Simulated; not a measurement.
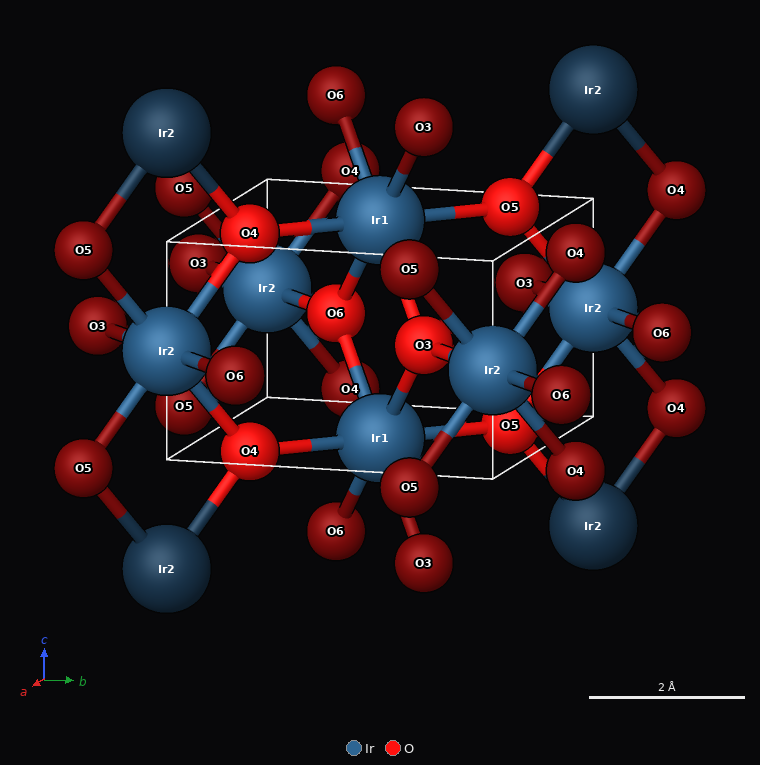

*The input geometry (ball-and-stick view of the cell of the calculation, seen slightly off an axis; neighbours outside the cell are drawn fainter; atoms are numbered from 1 in the order of the input). An atom can appear more than once, as a periodic image.*

**IrO₂: geometry relaxation (part 1 of 2)**

System: IrO₂ (P4₂/mnm, 6 atoms in the cell).
Method: DFT r2SCAN, scalar-relativistic, plane waves, PAW, no spin polarisation.

The structure was made by swapping elements on the sites of another compound; it need not be a known phase. It belongs to a series of runs on one base structure; here: Ti -> Ir on all its sites, cell and atoms relaxed. Figures and captions count atoms from 1; the log counts them from 0 in places.

The input:
```yaml
crystal:
  lattice:
    - [4.4059211499, 0.0, 0.0]
    - [0.0, 4.4059211499, 0.0]
    - [0.0, 0.0, 2.8685520139]
  atoms:
    - { symbol: Ir, position: [0.5, 0.5, 0.0] }
    - { symbol: Ir, position: [0.0, 0.0, 0.5] }
    - { symbol: O, position: [0.6948338991, 0.6948338991, 0.5] }
    - { symbol: O, position: [0.8051661009, 0.1948338991, 0.0] }
    - { symbol: O, position: [0.1948338991, 0.8051661009, 0.0] }
    - { symbol: O, position: [0.3051661009, 0.3051661009, 0.5] }
basis:
  ecutwfc: 500
kpoints:
  mp_grid: { grid: [4, 4, 8] }
hamiltonian:
  xc: r2scan
scf:
  occupations: { method: gaussian, width: 0.1 }
output:
  forces: true
  stress: true
  eigenvalues: true
relax:
  adjacent_minimum: "off"
  f_tol: 0.05
  max_steps: 60
  cell: { stress_tol: 0.5 }
```

Hardware: 1 thread of Oxide Virtual Turin-like (Zen 5), 32 GiB of memory available, shared host.

Launched with:
```bash
dft run input.yaml --threads 1 --pin off --max-ram 2560MiB --backend cpu --events-out ev --progress --plain --runs-dir out
```

The program's output:
```
Engine: dft, x86_64-unknown-linux-gnu
Pseudopotentials: kind: paw
Pseudopotential: Ir, paw, valence charge 17, recommended cutoff 500 eV (meta_gga), Ir.paw
Pseudopotential: O, paw, valence charge 6, recommended cutoff 500 eV (meta_gga), O.paw
Functional definition: r2SCAN
  parameter k0 = 0.174
  parameter k1 = 0.065
  parameter a1 = 4.9479
  exchange = r2scan_x(k0 = k0, k1 = k1, a1 = a1)
  correlation = r2scan_c
Crystal: 6 atoms, lattice volume = 55.685 Å³
Basis set: ecut = 500 eV, 1431 PW (Γ), exchange–correlation on 144×144×96 points (64 copies of the dense FFT grid, shifted against one another)
Bands: 35, of which v1, the nominal top of the filled ones, is band 29 counted from 1 (28 counted from 0)
Symmetry: 16 space group operations
Space group: P42/mnm (ITA 136), of the structure as read, at distance tolerance 3.8e-5 Å
k-points: 30 of 128
Non-local potential: Ir, projectors of the file, l = 0: 3, l = 1: 2, l = 2: 2, l = 3: 1
Non-local potential: O, projectors of the file, l = 0: 2, l = 1: 2, l = 2: 1
PAW form: soft (Blöchl's): semilocal exchange-correlation on the pseudo side does not see the compensation charge
PAW frozen core: Ir, regenerated for the run's functional (the file was generated under x = pbe(κ = 0.804, μ = 0.2195149727645171), c = pbe(β = 0.06672455060314922))
PAW frozen core: O, regenerated for the run's functional (the file was generated under x = pbe(κ = 0.804, μ = 0.2195149727645171), c = pbe(β = 0.06672455060314922))
PAW one-centre angular grid: Ir, 590 points (default); XC on 160 Gauss nodes
PAW one-centre angular grid: O, 302 points (default); XC on 160 Gauss nodes
Initial density: superposition of atomic densities (neutral atoms: chi_scale 0, normalization atom), corrected by the library's trained network
Initial wavefunctions: pseudopotential atomic-orbital guess
Functional: x = r2scan, c = r2scan; τ floored in thin density (d = 2e-4 eV/Å³)
SCF iter   1: F=—  HF=-26164.935771 eV  |F-HF|=—  |Δ(HF+E_count)|=         —  Δρ=1.32e-2  dr2=3.91e-2  dr2_τ=7.81e-1  ethr=1.77e-3  ⟨swp⟩=5.9  Hψ=4076  notcnv=0  defer=4
preconditioner: auto → LDOS  [insulator: Δε(μ)=0.165 eV  Ē_g=13.574 eV  σ=0.100 eV  W_gap=0.68  n_scr=18 (ndim 8)  ℏωp=32.2 eV  f_vac=0.021  D(μ)=3.46/eV (n_scr^D=38)  ε∞_Penn≈6.6  β→1.0]
SCF iter   2: F=—  HF=-26165.203402 eV  |F-HF|=—  |Δ(HF+E_count)|=   2.68e-1  Δρ=4.67e-3  dr2=3.53e-3  dr2_τ=2.50e-3  ethr=6.74e-5  ⟨swp⟩=2.0  Hψ=2260  notcnv=0  defer=32
SCF iter   3: F=—  HF=-26165.204176 eV  |F-HF|=—  |Δ(HF+E_count)|=   7.74e-4  Δρ=1.35e-3  dr2=7.64e-4  dr2_τ=2.08e-4  ethr=6.08e-6  ⟨swp⟩=2.0  Hψ=1697  notcnv=0  defer=32
SCF iter   4: F=—  HF=-26165.203992 eV  |F-HF|=—  |Δ(HF+E_count)|=   1.84e-4  Δρ=3.22e-4  dr2=5.88e-5  dr2_τ=2.65e-6  ethr=1.32e-6  ⟨swp⟩=2.6  Hψ=1616  notcnv=0  defer=32
SCF iter   5: F=—  HF=-26165.203989 eV  |F-HF|=—  |Δ(HF+E_count)|=   3.02e-6  Δρ=1.78e-4  dr2=1.46e-5  dr2_τ=5.50e-7  ethr=1.01e-7  ⟨swp⟩=2.2  Hψ=1497  notcnv=0  defer=32
SCF iter   6: F=—  HF=-26165.203986 eV  |F-HF|=—  |Δ(HF+E_count)|=   2.84e-6  Δρ=6.30e-5  dr2=1.76e-6  dr2_τ=1.60e-7  ethr=2.51e-8  ⟨swp⟩=2.8  Hψ=1804  notcnv=0  defer=32
SCF iter   7: F=-26165.203986 eV  HF=-26165.203986 eV  |F-HF|=6.14e-9  |Δ(HF+E_count)|=   5.13e-7  Δρ=9.12e-6  dr2=3.09e-8  dr2_τ=3.87e-9  ethr=1.72e-10  ⟨swp⟩=8.8  Hψ=4972  notcnv=0
SCF 1 converged in 7 iterations: F = -26165.203986 eV  dr2 = 3.09e-8
  greatest PAW one-centre occupation: 1.001 electrons in one spin orbital (limit 2), on the Ir atom at site 0 (counted from 0), in its partial waves of l = 1
relax step   1: F+E_penalty+E_count = -26165.20398588 eV  Δ(F+E_penalty+E_count) = +0.000e0 eV  max|allowed force component| = 1.155e0 eV/Å  Δτ_max = 0.0000 Å  P = +64.550 GPa  Ω = 55.685 Å³  (7 SCF iters, dr2 threshold 1.00e-7 eV, accepted)
Crystal: 6 atoms, lattice volume = 60.485 Å³
Basis set: ecut = 500 eV, 1519 PW (Γ), exchange–correlation on 144×144×96 points (64 copies of the dense FFT grid, shifted against one another)
Initial density: handed on by an earlier stage of this run
Initial wavefunctions: those handed on with the density
iter 1 solved again at ethr=1.79e-4 eV; its pass at ethr=3.10e-3 eV (dr2=1.04e-1 eV) is discarded
SCF iter   1: F=—  HF=-26166.195897 eV  |F-HF|=—  |Δ(HF+E_count)|=         —  Δρ=1.51e-2  dr2=1.09e-1  dr2_τ=9.66e-1  ethr=1.79e-4  ⟨swp⟩=1.1  Hψ=4681  notcnv=0
preconditioner: auto → LDOS  [metal: Δε(μ)=0.053 eV  Ē_g=12.450 eV  σ=0.100 eV  W_gap=0.28  n_scr=18 (ndim 8)  ℏωp=30.9 eV  f_vac=0.046  D(μ)=3.91/eV (n_scr^D=38)  β→1.0]
SCF iter   2: F=—  HF=-26166.727030 eV  |F-HF|=—  |Δ(HF+E_count)|=   5.31e-1  Δρ=6.41e-3  dr2=1.59e-2  dr2_τ=3.11e-3  ethr=1.79e-4  ⟨swp⟩=2.1  Hψ=2013  notcnv=0
SCF iter   3: F=—  HF=-26166.725445 eV  |F-HF|=—  |Δ(HF+E_count)|=   1.59e-3  Δρ=2.49e-3  dr2=2.51e-3  dr2_τ=2.93e-4  ethr=2.75e-5  ⟨swp⟩=2.0  Hψ=1805  notcnv=0
SCF iter   4: F=—  HF=-26166.725053 eV  |F-HF|=—  |Δ(HF+E_count)|=   3.92e-4  Δρ=1.17e-3  dr2=6.10e-4  dr2_τ=2.21e-5  ethr=4.32e-6  ⟨swp⟩=2.3  Hψ=1848  notcnv=0
SCF iter   5: F=—  HF=-26166.724954 eV  |F-HF|=—  |Δ(HF+E_count)|=   9.92e-5  Δρ=5.01e-4  dr2=8.98e-5  dr2_τ=1.00e-5  ethr=1.05e-6  ⟨swp⟩=2.1  Hψ=1597  notcnv=0
SCF iter   6: F=—  HF=-26166.724945 eV  |F-HF|=—  |Δ(HF+E_count)|=   9.07e-6  Δρ=1.44e-4  dr2=1.13e-5  dr2_τ=6.93e-7  ethr=1.55e-7  ⟨swp⟩=2.3  Hψ=1568  notcnv=0
SCF iter   7: F=-26166.724942 eV  HF=-26166.724943 eV  |F-HF|=9.47e-8  |Δ(HF+E_count)|=   2.41e-6  Δρ=1.89e-5  dr2=2.49e-7  dr2_τ=1.65e-8  ethr=1.03e-9  ⟨swp⟩=4.3  Hψ=4512  notcnv=0
SCF 2 converged in 7 iterations: F = -26166.724942 eV  dr2 = 2.49e-7
  greatest PAW one-centre occupation: 1.000 electrons in one spin orbital (limit 2), on the Ir atom at site 1 (counted from 0), in its partial waves of l = 0
relax step   2: F+E_penalty+E_count = -26166.72494246 eV  Δ(F+E_penalty+E_count) = -1.521e0 eV  max|allowed force component| = 1.729e-1 eV/Å  Δτ_max = 0.0002 Å  P = +21.252 GPa  Ω = 60.485 Å³  energy of the carried Pulay correction = -5.212e-3 eV  (7 SCF iters, dr2 threshold 6.00e-7 eV, accepted)
Crystal: 6 atoms, lattice volume = 62.792 Å³
Basis set: ecut = 500 eV, 1575 PW (Γ), exchange–correlation on 144×144×96 points (64 copies of the dense FFT grid, shifted against one another)
iter 1 solved again at ethr=9.03e-5 eV; its pass at ethr=3.10e-3 eV (dr2=5.24e-2 eV) is discarded
SCF iter   1: F=—  HF=-26166.892767 eV  |F-HF|=—  |Δ(HF+E_count)|=         —  Δρ=1.31e-2  dr2=5.63e-2  dr2_τ=4.03e-1  ethr=9.03e-5  ⟨swp⟩=1.8  Hψ=4774  notcnv=0
preconditioner: auto → LDOS  [metal: Δε(μ)=0.025 eV  Ē_g=11.938 eV  σ=0.100 eV  W_gap=0.14  n_scr=18 (ndim 8)  ℏωp=30.4 eV  f_vac=0.034  D(μ)=3.39/eV (n_scr^D=30)  β→1.0]
SCF iter   2: F=—  HF=-26167.061713 eV  |F-HF|=—  |Δ(HF+E_count)|=   1.69e-1  Δρ=6.92e-3  dr2=1.99e-2  dr2_τ=2.91e-3  ethr=9.03e-5  ⟨swp⟩=2.0  Hψ=2040  notcnv=0
SCF iter   3: F=—  HF=-26167.055225 eV  |F-HF|=—  |Δ(HF+E_count)|=   6.49e-3  Δρ=1.40e-3  dr2=7.05e-4  dr2_τ=1.02e-4  ethr=3.43e-5  ⟨swp⟩=2.1  Hψ=1833  notcnv=0
SCF iter   4: F=—  HF=-26167.055289 eV  |F-HF|=—  |Δ(HF+E_count)|=   6.41e-5  Δρ=5.71e-4  dr2=1.35e-4  dr2_τ=7.26e-6  ethr=1.22e-6  ⟨swp⟩=2.4  Hψ=1719  notcnv=0
SCF iter   5: F=—  HF=-26167.055282 eV  |F-HF|=—  |Δ(HF+E_count)|=   7.11e-6  Δρ=2.97e-4  dr2=3.82e-5  dr2_τ=2.77e-6  ethr=2.33e-7  ⟨swp⟩=1.9  Hψ=1740  notcnv=0
SCF iter   6: F=—  HF=-26167.055275 eV  |F-HF|=—  |Δ(HF+E_count)|=   6.31e-6  Δρ=6.96e-5  dr2=2.24e-6  dr2_τ=2.64e-7  ethr=6.59e-8  ⟨swp⟩=2.1  Hψ=1454  notcnv=0
SCF iter   7: F=-26167.055275 eV  HF=-26167.055275 eV  |F-HF|=1.91e-8  |Δ(HF+E_count)|=   4.94e-7  Δρ=1.34e-5  dr2=7.80e-8  dr2_τ=9.84e-9  ethr=1.03e-9  ⟨swp⟩=5.5  Hψ=4259  notcnv=0
SCF 3 converged in 7 iterations: F = -26167.055275 eV  dr2 = 7.80e-8
relax step   3: F+E_penalty+E_count = -26167.05527482 eV  Δ(F+E_penalty+E_count) = -3.303e-1 eV  max|allowed force component| = 8.091e-2 eV/Å  Δτ_max = 0.0236 Å  P = +4.662 GPa  Ω = 62.792 Å³  energy of the carried Pulay correction = -7.567e-3 eV  (7 SCF iters, dr2 threshold 6.00e-7 eV, accepted)
Crystal: 6 atoms, lattice volume = 63.529 Å³
Basis set: ecut = 500 eV, 1583 PW (Γ), exchange–correlation on 144×144×96 points (64 copies of the dense FFT grid, shifted against one another)
iter 1 solved again at ethr=2.35e-6 eV; its pass at ethr=3.10e-3 eV (dr2=1.36e-3 eV) is discarded
SCF iter   1: F=—  HF=-26167.057677 eV  |F-HF|=—  |Δ(HF+E_count)|=         —  Δρ=1.81e-3  dr2=1.48e-3  dr2_τ=1.72e-2  ethr=2.35e-6  ⟨swp⟩=1.2  Hψ=4678  notcnv=0
preconditioner: auto → LDOS  [metal: Δε(μ)=0.017 eV  Ē_g=11.815 eV  σ=0.100 eV  W_gap=0.10  n_scr=18 (ndim 8)  ℏωp=30.2 eV  f_vac=0.030  D(μ)=3.68/eV (n_scr^D=38)  β→1.0]
SCF iter   2: F=—  HF=-26167.068841 eV  |F-HF|=—  |Δ(HF+E_count)|=   1.12e-2  Δρ=7.54e-4  dr2=2.43e-4  dr2_τ=4.43e-5  ethr=2.35e-6  ⟨swp⟩=2.0  Hψ=1865  notcnv=0
SCF iter   3: F=—  HF=-26167.068832 eV  |F-HF|=—  |Δ(HF+E_count)|=   9.10e-6  Δρ=3.04e-4  dr2=3.82e-5  dr2_τ=5.10e-6  ethr=4.19e-7  ⟨swp⟩=2.0  Hψ=1811  notcnv=0
SCF iter   4: F=—  HF=-26167.068826 eV  |F-HF|=—  |Δ(HF+E_count)|=   5.76e-6  Δρ=1.44e-4  dr2=9.71e-6  dr2_τ=4.19e-7  ethr=6.59e-8  ⟨swp⟩=2.7  Hψ=1873  notcnv=0
SCF iter   5: F=—  HF=-26167.068824 eV  |F-HF|=—  |Δ(HF+E_count)|=   1.43e-6  Δρ=6.16e-5  dr2=1.55e-6  dr2_τ=1.55e-7  ethr=1.67e-8  ⟨swp⟩=1.1  Hψ=1121  notcnv=0
SCF iter   6: F=-26167.068824 eV  HF=-26167.068824 eV  |F-HF|=1.26e-7  |Δ(HF+E_count)|=   2.13e-7  Δρ=1.66e-5  dr2=1.63e-7  dr2_τ=7.45e-9  ethr=1.03e-9  ⟨swp⟩=4.4  Hψ=3590  notcnv=0
SCF 4 converged in 6 iterations: F = -26167.068824 eV  dr2 = 1.63e-7
relax step   4: F+E_penalty+E_count = -26167.06882409 eV  Δ(F+E_penalty+E_count) = -1.355e-2 eV  max|allowed force component| = 3.773e-2 eV/Å  Δτ_max = 0.0011 Å  P = +0.609 GPa  Ω = 63.529 Å³  energy of the carried Pulay correction = -8.300e-3 eV  (6 SCF iters, dr2 threshold 6.00e-7 eV, accepted)
Crystal: 6 atoms, lattice volume = 63.652 Å³
iter 1 solved again at ethr=1.07e-7 eV; its pass at ethr=3.10e-3 eV (dr2=6.23e-5 eV) is discarded
SCF iter   1: F=—  HF=-26167.068733 eV  |F-HF|=—  |Δ(HF+E_count)|=         —  Δρ=4.49e-4  dr2=5.55e-5  dr2_τ=1.00e-3  ethr=1.07e-7  ⟨swp⟩=2.0  Hψ=4381  notcnv=0
preconditioner: auto → LDOS  [metal: Δε(μ)=0.024 eV  Ē_g=11.797 eV  σ=0.100 eV  W_gap=0.13  n_scr=18 (ndim 8)  ℏωp=30.2 eV  f_vac=0.028  D(μ)=3.73/eV (n_scr^D=38)  β→1.0]
SCF iter   2: F=—  HF=-26167.069088 eV  |F-HF|=—  |Δ(HF+E_count)|=   3.55e-4  Δρ=1.63e-4  dr2=6.94e-6  dr2_τ=1.79e-6  ethr=9.58e-8  ⟨swp⟩=2.0  Hψ=1925  notcnv=0
SCF iter   3: F=—  HF=-26167.069087 eV  |F-HF|=—  |Δ(HF+E_count)|=   1.09e-6  Δρ=4.72e-5  dr2=1.08e-6  dr2_τ=1.07e-7  ethr=1.20e-8  ⟨swp⟩=2.0  Hψ=1785  notcnv=0
SCF iter   4: F=-26167.069087 eV  HF=-26167.069087 eV  |F-HF|=1.02e-7  |Δ(HF+E_count)|=   1.09e-7  Δρ=1.93e-5  dr2=1.54e-7  dr2_τ=1.35e-8  ethr=1.03e-9  ⟨swp⟩=5.2  Hψ=3979  notcnv=0
SCF 5 converged in 4 iterations: F = -26167.069087 eV  dr2 = 1.54e-7
relax step   5: F+E_penalty+E_count = -26167.06908714 eV  Δ(F+E_penalty+E_count) = -2.631e-4 eV  max|allowed force component| = 5.427e-3 eV/Å  Δτ_max = 0.0018 Å  P = -0.008 GPa  Ω = 63.652 Å³  energy of the carried Pulay correction = -8.423e-3 eV  (4 SCF iters, dr2 threshold 6.00e-7 eV, accepted)
Initial wavefunctions: pseudopotential atomic-orbital guess (no wavefunctions were taken with the density)
iter 1 solved again at ethr=7.74e-8 eV; its pass at ethr=3.10e-3 eV (dr2=4.49e-5 eV) is discarded
SCF iter   1: F=—  HF=-26167.077446 eV  |F-HF|=—  |Δ(HF+E_count)|=         —  Δρ=8.55e-4  dr2=2.74e-5  dr2_τ=2.11e-4  ethr=7.74e-8  ⟨swp⟩=3.5  Hψ=6852  notcnv=0
preconditioner: auto → LDOS  [metal: Δε(μ)=0.024 eV  Ē_g=11.798 eV  σ=0.100 eV  W_gap=0.13  n_scr=18 (ndim 8)  ℏωp=30.2 eV  f_vac=0.027  D(μ)=3.73/eV (n_scr^D=38)  β→1.0]
SCF iter   2: F=—  HF=-26167.078419 eV  |F-HF|=—  |Δ(HF+E_count)|=   9.73e-4  Δρ=6.58e-5  dr2=1.20e-6  dr2_τ=5.41e-7  ethr=4.72e-8  ⟨swp⟩=2.0  Hψ=1920  notcnv=0
SCF iter   3: F=—  HF=-26167.078415 eV  |F-HF|=—  |Δ(HF+E_count)|=   4.40e-6  Δρ=2.38e-5  dr2=1.87e-7  dr2_τ=5.58e-8  ethr=2.07e-9  ⟨swp⟩=2.0  Hψ=1925  notcnv=0
SCF iter   4: F=—  HF=-26167.078415 eV  |F-HF|=—  |Δ(HF+E_count)|=   6.06e-8  Δρ=5.44e-6  dr2=9.26e-9  dr2_τ=1.43e-9  ethr=3.23e-10  ⟨swp⟩=3.0  Hψ=2281  notcnv=0
SCF iter   5: F=-26167.078415 eV  HF=-26167.078415 eV  |F-HF|=3.98e-9  |Δ(HF+E_count)|=  1.67e-10  Δρ=2.91e-6  dr2=4.88e-9  dr2_τ=1.95e-10  ethr=1.03e-11  ⟨swp⟩=4.2  Hψ=3432  notcnv=0
SCF 6 converged in 5 iterations: F = -26167.078415 eV  dr2 = 4.88e-9
relax step   6: F+E_penalty+E_count = -26167.07841466 eV  Δ(F+E_penalty+E_count) = -9.328e-3 eV  max|allowed force component| = 5.733e-3 eV/Å  Δτ_max = 0.0000 Å  P = +0.052 GPa  Ω = 63.652 Å³  stress off target by 1.57e-1 GPa  SCF on the basis re-selected at this cell (its energy is not comparable with the rows above)  (5 SCF iters)
```

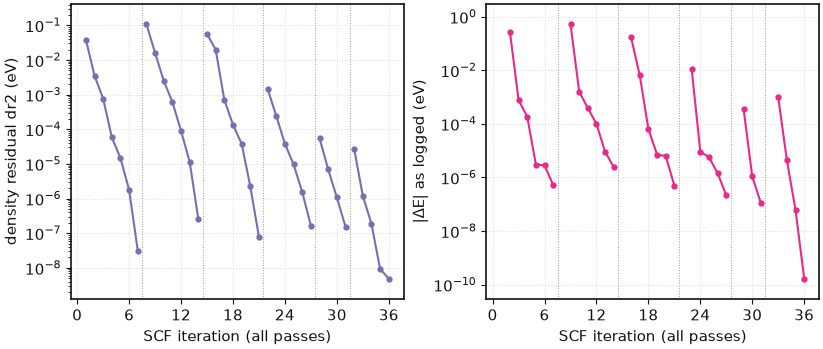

*Convergence of the self-consistent field: density residual dr2 and size of the energy change against the SCF iteration. The dotted lines part the SCF passes of the relaxation: geometry steps, rejected trials and re-solves on a re-selected basis.*

The 6 passes take 4 to 7 iterations each, 36 in all.

The r2SCAN cell relaxation behind this (6 atoms in its input) took 32 s (wall time) on one thread of virtual AMD Turin (Zen 5). The machine was shared, and the program was a development build.
